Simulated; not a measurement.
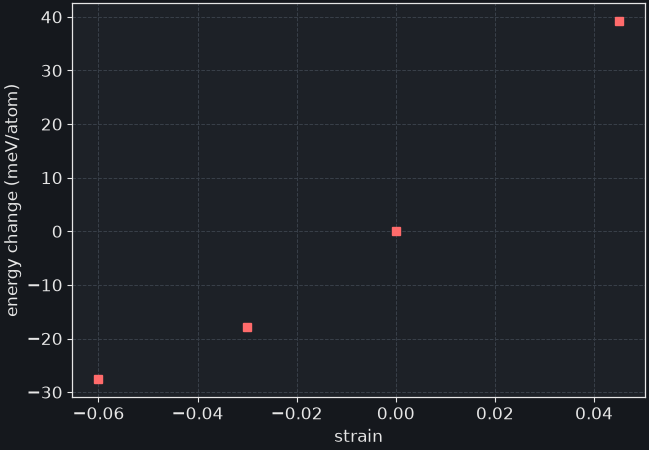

The plot gives the computed energy change against strain for Hf, space group Im-3m (No. 229).

Structure:
```yaml
crystal:
  lattice:
    - [-1.80500, 1.80500, 1.80500]
    - [1.80500, -1.80500, 1.80500]
    - [1.80500, 1.80500, -1.80500]
  atoms:
    - { symbol: Hf, position: [0.00000, 0.00000, 0.00000] }
```

How it was computed, with an electronic-structure code: homogeneous strain of a crystal along one Voigt pattern with engineering shear, fractional coordinates fixed, by plane-wave density functional theory with PAW datasets, free energies less that of the undisturbed cell, pressure positive in compression; scalar-relativistic. Level: PBE, no spin polarisation.

wave cutoff 420 eV; k mesh 18×18×18; occupations Gaussian; smearing width 0.15 eV; k shift (0, 0, 0) (mesh steps); start as given; strain pattern (1, 0, 0, 0, 0, 0) (xx yy zz yz xz xy with engineering shear).

From this curve and the settings, what does the calculation give for the tensile stress summed over the strain pattern and pressure at the same points?

The tensile stress summed over the strain pattern rises from 1.173 GPa at strain −0.060 to 6.818 GPa at 0.045. The pressure falls from 1.012 GPa at strain −0.060 to −8.179 GPa at 0.045, and changes sign near −0.050.

```csv
strain,tensile stress summed over the strain pattern (GPa),pressure (GPa)
-0.060,1.173,1.012
-0.030,3.162,-2.175
0.000,4.884,-4.884
0.045,6.818,-8.179
```

Note: reference crystal is not relaxed.

Cost: 4 of the runs behind this (PBE single point) took 2.4 to 4.3 s of wall time each, on one thread (processor not recorded). Launch command: `dft run input.yaml --threads 1 --pin off --max-ram 1228MiB --backend cpu --events-out ev --progress --plain --runs-dir out`. The program was a development build.
